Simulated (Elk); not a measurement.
# Density-of-states calculation, with input and output: ZnAu

The run: density-of-states calculation of ZnAu (Pm-3m, 8 atoms in the cell). Method and program: DFT, LDA (Perdew-Wang), all-electron APW+lo, core hole, Dirac cores, scalar-relativistic bands, no spin polarisation (Elk 11.2.3 (patched build)).

The structure derives from an entry of the Crystallography Open Database. It belongs to a series of runs on one base structure; here: hole of 0.75 electron in 4d5/2 of atom 5 (Au).

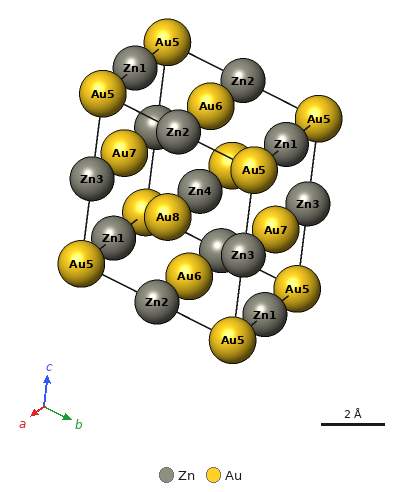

Figure 1. The structure as given in the input (spheres-only view of the cell of the calculation, seen slightly off an axis; atoms are numbered from 1 in the order of the input). An atom can appear more than once, as a periodic image.

**Input (elk.in)**
```
tasks
  0
  10

xctype
  3

rgkmax
  7.0

gmaxvr
  12.0

lmaxapw
  8

lmaxo
  6

lmaxi
  3

nrmtscf
  1.5

nempty
  10

epspot
  1e-06

epsengy
  1e-05

maxscl
  120

lradstp
  4

swidth
  0.003

sppath
  './'

avec
  -5.94696811420 5.94696811420 5.94696811420
  5.94696811420 -5.94696811420 5.94696811420
  5.94696811420 5.94696811420 -5.94696811420

atoms
  3
  'Zn.in'
  4
  0.500000000000 0.000000000000 0.000000000000   0.000 0.000 0.000
  0.000000000000 0.500000000000 0.000000000000   0.000 0.000 0.000
  0.000000000000 0.000000000000 0.500000000000   0.000 0.000 0.000
  0.500000000000 0.500000000000 0.500000000000   0.000 0.000 0.000
  'Au_h1.in'
  1
  0.000000000000 0.000000000000 0.000000000000   0.000 0.000 0.000
  'Au.in'
  3
  0.500000000000 0.500000000000 0.000000000000   0.000 0.000 0.000
  0.500000000000 0.000000000000 0.500000000000   0.000 0.000 0.000
  0.000000000000 0.500000000000 0.500000000000   0.000 0.000 0.000

ngridk
  6 6 6

wplot
  150 100 1
  -0.45 0.75
```

Run as:
```bash
OMP_NUM_THREADS=2 elk
```

**Standard output**
```
┌─────────────────────────────────┐
│ Elk code version 11.2.3 started │
└─────────────────────────────────┘

┌──────────────────┐
│ Current task : 0 │
└──────────────────┘

Warning(gndstate): core states of species 1 leak from the muffin-tin :   0.2061316822E-03

Warning(gndstate): core states of species 2 leak from the muffin-tin :   0.1946444588E-03

Warning(gndstate): core states of species 3 leak from the muffin-tin :   0.2442168359E-03

┌───────────────────┐
│ Current task : 10 │
└───────────────────┘

Info(writedos):
 Total density of states written to TDOS.OUT

 Partial density of states written to PDOS_Sss_Aaaaa.OUT
 for all species and atoms

 Spin-quantisation axis :    0.000000000       0.000000000       1.000000000

 Eigenvalues of a random matrix symmetrised with the site
 symmetries in the Yₗₘ basis written to ELMIREP.OUT for all
 species and atoms. Degenerate eigenvalues correspond to
 irreducible representations of each site symmetry group

 Interstitial density of states written to IDOS.OUT

 Fermi energy is at zero in plots

 DOS units are states/Hartree/unit cell

┌──────────────────┐
│ Elk code stopped │
└──────────────────┘
```

**INFO.OUT (set-up, first and last loops)**
```
┌─────────────────────────┐
│ Elk code version 11.2.3 │
└─────────────────────────┘

All units are atomic (Hartree, Bohr, etc.)

┌─────────────────────────────────────────────────┐
│ Ground-state run starting from atomic densities │
└─────────────────────────────────────────────────┘

Lattice vectors :
  -5.946968114       5.946968114       5.946968114
   5.946968114      -5.946968114       5.946968114
   5.946968114       5.946968114      -5.946968114

Reciprocal lattice vectors :
  0.4206567057E-17  0.5282679499      0.5282679499
  0.5282679499      0.4206567057E-17  0.5282679499
  0.5282679499      0.5282679499      0.4206567057E-17

Unit cell volume      :    841.2921202
Brillouin zone volume :   0.2948443323

Muffin-tin inner radius fraction :   0.1000000000E-01

Nuclei treated as point charges

Species : 1 (Zn)
 parameters loaded from : Zn.in
 name : zinc
 nuclear charge    :   -30.00000000
 electronic charge :    30.00000000
 atomic mass :    119233.3130
 muffin-tin radius :    2.250000000
 number of radial points in muffin-tin :    749
 inner part over the whole radius :   0.9738322677E-02
 number on inner part of muffin-tin    :    533
 approximate nuclear radius :   0.7484757725E-04
 number of mesh points to nuclear radius :    268
 atomic positions (lattice), magnetic fields (Cartesian) :
  1 :   0.50000000  0.00000000  0.00000000    0.00000000  0.00000000  0.00000000
  2 :   0.00000000  0.50000000  0.00000000    0.00000000  0.00000000  0.00000000
  3 :   0.00000000  0.00000000  0.50000000    0.00000000  0.00000000  0.00000000
  4 :   0.50000000  0.50000000  0.50000000    0.00000000  0.00000000  0.00000000

Species : 2 (Au_h1)
 parameters loaded from : Au_h1.in
 name : gold
 nuclear charge    :   -79.00000000
 electronic charge :    79.00000000
 atomic mass :    359048.0562
 muffin-tin radius :    2.630000000
 number of radial points in muffin-tin :   1049
 inner part over the whole radius :   0.9586962412E-02
 number on inner part of muffin-tin    :    757
 approximate nuclear radius :   0.1033733540E-03
 number of mesh points to nuclear radius :    412
 atomic positions (lattice), magnetic fields (Cartesian) :
  1 :   0.00000000  0.00000000  0.00000000    0.00000000  0.00000000  0.00000000

Species : 3 (Au)
 parameters loaded from : Au.in
 name : gold
 nuclear charge    :   -79.00000000
 electronic charge :    79.00000000
 atomic mass :    359048.0562
 muffin-tin radius :    2.630000000
 number of radial points in muffin-tin :   1049
 inner part over the whole radius :   0.9586962412E-02
 number on inner part of muffin-tin    :    757
 approximate nuclear radius :   0.1033733540E-03
 number of mesh points to nuclear radius :    412
 atomic positions (lattice), magnetic fields (Cartesian) :
  1 :   0.50000000  0.50000000  0.00000000    0.00000000  0.00000000  0.00000000
  2 :   0.50000000  0.00000000  0.50000000    0.00000000  0.00000000  0.00000000
  3 :   0.00000000  0.50000000  0.50000000    0.00000000  0.00000000  0.00000000

Total number of atoms per unit cell :    8
Total muffin-tin volume :    495.6523737
 ratio of muffin-tin to unit cell volume :   0.5891560872

Spin treatment :
 spin-unpolarised

Number of Bravais lattice symmetries :   48
Number of crystal symmetries         :   48
Crystal has inversion symmetry
Real symmetric eigensolver will be used

k-point grid :      6     6     6
k-point offset :    0.000000000       0.000000000       0.000000000
k-point set is reduced with full crystal symmetry group
Total number of k-points :       16

Muffin-tin radius times maximum |G+k| :    7.000000000
 using average radius
Maximum |G+k| for APW functions       :    2.868852459
Maximum (1/2)|G+k|²                   :    4.115157216
Maximum |G| for potential and density :    12.00000000
Constant for pseudocharge density :    8
 order of it for each species :   15  15  15
 order of it for pair densities of each species (exact exchange by exxq0 0: 15) :    8  11  11
Radial integration step length :    4

G-vector grid sizes :     40    40    40
Number of G-vectors :    24643

Maximum angular momentum used for
 APW functions            :    8
 outer part of muffin-tin :    6
 inner part of muffin-tin :    3

Total nuclear charge    :   -436.0000000
Total core charge       :    239.2500000
Total valence charge    :    196.7500000
Total excess charge     :    0.000000000
Total electronic charge :    436.0000000

Effective Wigner radius, rₛ :   0.7723080723

Number of empty states         :     80
Total number of valence states :    179
Total number of core states    :    240

Third-order local-orbitals added for an l without core states : T
Total number of local-orbitals :    240

Exchange-correlation functional :      3     0     0
 Perdew-Wang/Ceperley-Alder, Phys. Rev. B 45, 13244 (1992)
 gradient requirement :    0
 local density approximation (LDA)

Smearing type :    3
 Fermi-Dirac
Smearing width :   0.3000000000E-02
Effective electronic temperature (K) :    947.3250744

Mixing type :    3
 Broyden mixing, J. Phys. A: Math. Gen. 17, L317 (1984)

Kohn-Sham potential initialised from atomic data

┌──────────────────────────────┐
│ Self-consistent loop started │
└──────────────────────────────┘

┌─────────────────┐
│ Loop number : 1 │
└─────────────────┘

Energies :
 Fermi                       :     0.18057187184697
 sum of occupied eigenvalues :     -50997.710601013
 electron kinetic            :      94732.987581321
 core electron kinetic       :      90340.603578086
 Coulomb                     :     -176356.01676080
 Coulomb potential           :     -143522.48149490
 nuclear-nuclear             :     -8092.2975713120
 electron-nuclear            :     -193203.73185238
 Hartree                     :      24940.012662892
 Madelung                    :     -104594.77601335
 xc potential                :     -2208.2166874373
 exchange                    :     -1648.8485688907
 correlation                 :     -43.748045769978
 electron entropic           :    -0.17876206751858E-02
 total energy                :     -83315.627581761

Charges :
 core                        :    239.2500000
 valence                     :    196.7500000
 interstitial                :    10.73599480
 muffin-tins (core leakage)
  species : 1 (Zn)
   atom 1                    :    28.63364885     (  0.2166039644E-03)
   atom 2                    :    28.63364885     (  0.2166039644E-03)
   atom 3                    :    28.63364885     (  0.2166039644E-03)
   atom 4                    :    28.63364885     (  0.2166039644E-03)
  species : 2 (Au_h1)
   atom 1                    :    77.64460806     (  0.2105318583E-03)
  species : 3 (Au)
   atom 1                    :    77.69493392     (  0.2690219026E-03)
   atom 2                    :    77.69493392     (  0.2690219026E-03)
   atom 3                    :    77.69493392     (  0.2690219026E-03)
 total in muffin-tins        :    425.2640052
 total calculated charge     :    435.9959791
 total charge                :    436.0000000
 error                       :   0.4020923096E-02

┌─────────────────┐
│ Loop number : 2 │
└─────────────────┘

Energies :
 Fermi                       :     0.18140392040314
 sum of occupied eigenvalues :     -50998.033350490
 electron kinetic            :      94733.791970978
 core electron kinetic       :      90341.380050778
 Coulomb                     :     -176357.11810503
 Coulomb potential           :     -143521.59756489
 nuclear-nuclear             :     -8092.2975713120
 electron-nuclear            :     -193206.83671450
 Hartree                     :      24942.016180784
 Madelung                    :     -104596.31932258
 xc potential                :     -2210.2277565823
 exchange                    :     -1648.9069839225
 correlation                 :     -43.749482099097
 electron entropic           :    -0.17857312461424E-02
 total energy                :     -83315.984385802

Charges :
 core                        :    239.2500000
 valence                     :    196.7500000
 interstitial                :    10.71690681
 muffin-tins (core leakage)
  species : 1 (Zn)
   atom 1                    :    28.63284892     (  0.2163676970E-03)
   atom 2                    :    28.63284892     (  0.2163676970E-03)
   atom 3                    :    28.63284892     (  0.2163676970E-03)
   atom 4                    :    28.63284892     (  0.2163676970E-03)
  species : 2 (Au_h1)
   atom 1                    :    77.64664787     (  0.2101629420E-03)
  species : 3 (Au)
   atom 1                    :    77.70168321     (  0.2683827255E-03)
   atom 2                    :    77.70168321     (  0.2683827255E-03)
   atom 3                    :    77.70168321     (  0.2683827255E-03)
 total in muffin-tins        :    425.2830932
 total calculated charge     :    435.9959847
 total charge                :    436.0000000
 error                       :   0.4015291995E-02

RMS change in Kohn-Sham potential (target) :   0.1284588349     (  0.1000000000E-05)
Absolute change in total energy (target)   :   0.3568040409     (  0.1000000000E-04)

[... loops left out ...]

┌──────────────────┐
│ Loop number : 17 │
└──────────────────┘

Energies :
 Fermi                       :     0.30579366982271
 sum of occupied eigenvalues :     -50967.004401809
 electron kinetic            :      94771.712479132
 core electron kinetic       :      90346.405192304
 Coulomb                     :     -176391.53682797
 Coulomb potential           :     -143489.82181504
 nuclear-nuclear             :     -8092.2975713120
 electron-nuclear            :     -193308.26621096
 Hartree                     :      25009.026954306
 Madelung                    :     -104646.62592045
 xc potential                :     -2248.8950658967
 exchange                    :     -1650.8645228402
 correlation                 :     -43.800414176508
 electron entropic           :    -0.18623923827878E-02
 total energy                :     -83314.491148246

Charges :
 core                        :    239.2500000
 valence                     :    196.7500000
 interstitial                :    10.01791054
 muffin-tins (core leakage)
  species : 1 (Zn)
   atom 1                    :    28.62979095     (  0.2061316815E-03)
   atom 2                    :    28.62979095     (  0.2061316815E-03)
   atom 3                    :    28.62979095     (  0.2061316815E-03)
   atom 4                    :    28.62979095     (  0.2061316815E-03)
  species : 2 (Au_h1)
   atom 1                    :    77.76930898     (  0.1946444592E-03)
  species : 3 (Au)
   atom 1                    :    77.89787222     (  0.2442168344E-03)
   atom 2                    :    77.89787222     (  0.2442168344E-03)
   atom 3                    :    77.89787222     (  0.2442168344E-03)
 total in muffin-tins        :    425.9820895
 total calculated charge     :    435.9962331
 total charge                :    436.0000000
 error                       :   0.3766910859E-02

RMS change in Kohn-Sham potential (target) :   0.2845871554E-07 (  0.1000000000E-05)
Absolute change in total energy (target)   :   0.9129813407E-05 (  0.1000000000E-04)

Convergence targets achieved

┌──────────────────┐
│ Loop number : 18 │
└──────────────────┘

Energies :
 Fermi                       :     0.30579367150939
 sum of occupied eigenvalues :     -50967.004402182
 electron kinetic            :      94771.712479635
 core electron kinetic       :      90346.405192928
 Coulomb                     :     -176391.53682929
 Coulomb potential           :     -143489.82181595
 nuclear-nuclear             :     -8092.2975713120
 electron-nuclear            :     -193308.26621288
 Hartree                     :      25009.026954909
 Madelung                    :     -104646.62592131
 xc potential                :     -2248.8950658612
 exchange                    :     -1650.8645228421
 correlation                 :     -43.800414176414
 electron entropic           :    -0.18623923976879E-02
 total energy                :     -83314.491149064

Charges :
 core                        :    239.2500000
 valence                     :    196.7500000
 interstitial                :    10.01791051
 muffin-tins (core leakage)
  species : 1 (Zn)
   atom 1                    :    28.62979094     (  0.2061316822E-03)
   atom 2                    :    28.62979094     (  0.2061316822E-03)
   atom 3                    :    28.62979094     (  0.2061316822E-03)
   atom 4                    :    28.62979094     (  0.2061316822E-03)
  species : 2 (Au_h1)
   atom 1                    :    77.76930898     (  0.1946444588E-03)
  species : 3 (Au)
   atom 1                    :    77.89787224     (  0.2442168359E-03)
   atom 2                    :    77.89787224     (  0.2442168359E-03)
   atom 3                    :    77.89787224     (  0.2442168359E-03)
 total in muffin-tins        :    425.9820895
 total calculated charge     :    435.9962331
 total charge                :    436.0000000
 error                       :   0.3766910865E-02

┌──────────────────────────────┐
│ Self-consistent loop stopped │
└──────────────────────────────┘

Warning : core states of species 1 leak from the muffin-tin :   0.2061316822E-03

Warning : core states of species 2 leak from the muffin-tin :   0.1946444588E-03

Warning : core states of species 3 leak from the muffin-tin :   0.2442168359E-03

Wrote STATE.OUT
```

**File EVALCORE.OUT**
```
Species :    1 (Zn), atom :    1
 n =  1, l =  0, k =  1 :   -348.8845245
 n =  2, l =  0, k =  1 :   -42.06227306
 n =  2, l =  1, k =  1 :   -37.03941258
 n =  2, l =  1, k =  2 :   -36.16398374
 n =  3, l =  0, k =  1 :   -4.312370262

Species :    1 (Zn), atom :    2
 n =  1, l =  0, k =  1 :   -348.8845245
 n =  2, l =  0, k =  1 :   -42.06227306
 n =  2, l =  1, k =  1 :   -37.03941258
 n =  2, l =  1, k =  2 :   -36.16398374
 n =  3, l =  0, k =  1 :   -4.312370262

Species :    1 (Zn), atom :    3
 n =  1, l =  0, k =  1 :   -348.8845245
 n =  2, l =  0, k =  1 :   -42.06227306
 n =  2, l =  1, k =  1 :   -37.03941258
 n =  2, l =  1, k =  2 :   -36.16398374
 n =  3, l =  0, k =  1 :   -4.312370262

Species :    1 (Zn), atom :    4
 n =  1, l =  0, k =  1 :   -348.8845245
 n =  2, l =  0, k =  1 :   -42.06227306
 n =  2, l =  1, k =  1 :   -37.03941258
 n =  2, l =  1, k =  2 :   -36.16398374
 n =  3, l =  0, k =  1 :   -4.312370262

Species :    2 (Au_h1), atom :    1
 n =  1, l =  0, k =  1 :   -2961.989883
 n =  2, l =  0, k =  1 :   -522.4658698
 n =  2, l =  1, k =  1 :   -501.1240248
 n =  2, l =  1, k =  2 :   -433.7224631
 n =  3, l =  0, k =  1 :   -123.3991574
 n =  3, l =  1, k =  1 :   -113.7979811
 n =  3, l =  1, k =  2 :   -98.91986444
 n =  3, l =  2, k =  2 :   -82.95442214
 n =  3, l =  2, k =  3 :   -79.75308317
 n =  4, l =  0, k =  1 :   -26.80418548
 n =  4, l =  1, k =  1 :   -22.70788132
 n =  4, l =  1, k =  2 :   -19.11336616
 n =  4, l =  2, k =  2 :   -12.40152837
 n =  4, l =  2, k =  3 :   -11.72925221
 n =  5, l =  0, k =  1 :   -3.791485309

Species :    3 (Au), atom :    1
 n =  1, l =  0, k =  1 :   -2961.373135
 n =  2, l =  0, k =  1 :   -521.8502006
 n =  2, l =  1, k =  1 :   -500.5029961
 n =  2, l =  1, k =  2 :   -433.1047402
 n =  3, l =  0, k =  1 :   -122.8679067
 n =  3, l =  1, k =  1 :   -113.2612818
 n =  3, l =  1, k =  2 :   -98.39038518
 n =  3, l =  2, k =  2 :   -82.40836806
 n =  3, l =  2, k =  3 :   -79.20999141
 n =  4, l =  0, k =  1 :   -26.35074101
 n =  4, l =  1, k =  1 :   -22.25626914
 n =  4, l =  1, k =  2 :   -18.68039555
 n =  4, l =  2, k =  2 :   -11.97369768
 n =  4, l =  2, k =  3 :   -11.30770937
 n =  5, l =  0, k =  1 :   -3.604194973

Species :    3 (Au), atom :    2
 n =  1, l =  0, k =  1 :   -2961.373135
 n =  2, l =  0, k =  1 :   -521.8502006
 n =  2, l =  1, k =  1 :   -500.5029961
 n =  2, l =  1, k =  2 :   -433.1047402
 n =  3, l =  0, k =  1 :   -122.8679067
 n =  3, l =  1, k =  1 :   -113.2612818
 n =  3, l =  1, k =  2 :   -98.39038518
 n =  3, l =  2, k =  2 :   -82.40836806
 n =  3, l =  2, k =  3 :   -79.20999141
 n =  4, l =  0, k =  1 :   -26.35074101
 n =  4, l =  1, k =  1 :   -22.25626914
 n =  4, l =  1, k =  2 :   -18.68039555
 n =  4, l =  2, k =  2 :   -11.97369768
 n =  4, l =  2, k =  3 :   -11.30770937
 n =  5, l =  0, k =  1 :   -3.604194973

Species :    3 (Au), atom :    3
 n =  1, l =  0, k =  1 :   -2961.373135
 n =  2, l =  0, k =  1 :   -521.8502006
 n =  2, l =  1, k =  1 :   -500.5029961
 n =  2, l =  1, k =  2 :   -433.1047402
 n =  3, l =  0, k =  1 :   -122.8679067
 n =  3, l =  1, k =  1 :   -113.2612818
 n =  3, l =  1, k =  2 :   -98.39038518
 n =  3, l =  2, k =  2 :   -82.40836806
 n =  3, l =  2, k =  3 :   -79.20999141
 n =  4, l =  0, k =  1 :   -26.35074101
 n =  4, l =  1, k =  1 :   -22.25626914
 n =  4, l =  1, k =  2 :   -18.68039555
 n =  4, l =  2, k =  2 :   -11.97369768
 n =  4, l =  2, k =  3 :   -11.30770937
 n =  5, l =  0, k =  1 :   -3.604194973
```

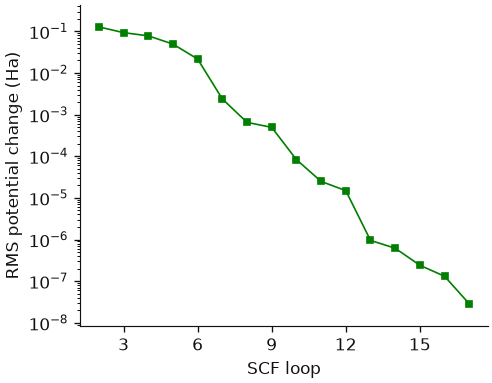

Figure 2. Convergence of the self-consistent field: RMS potential change against the SCF loop. The residual falls at every step.

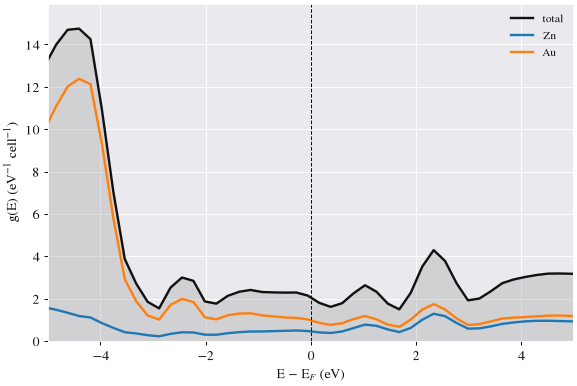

Figure 3. Density of states (resolved by atom and angular momentum inside the muffin-tin spheres), with energies from the Fermi level.

**Summary**

```csv
quantity,value
outcome,converged
space group (tolerance 0.01 Å),Pm-3m (221)
total energy,−83314.491149 hartree
Fermi energy,0.305794 hartree
hardware,"2 threads of Arm Neoverse V1, 24 GiB of memory available, shared host"
wall time,86 s (CPU time 2.7 min)
peak memory,0.19 GiB
```

**Remarks**

The program warns: core states of species 1 leak from the muffin-tin; core states of species 2 leak from the muffin-tin; core states of species 3 leak from the muffin-tin. Spin–orbit coupling is left out, which matters for Au.
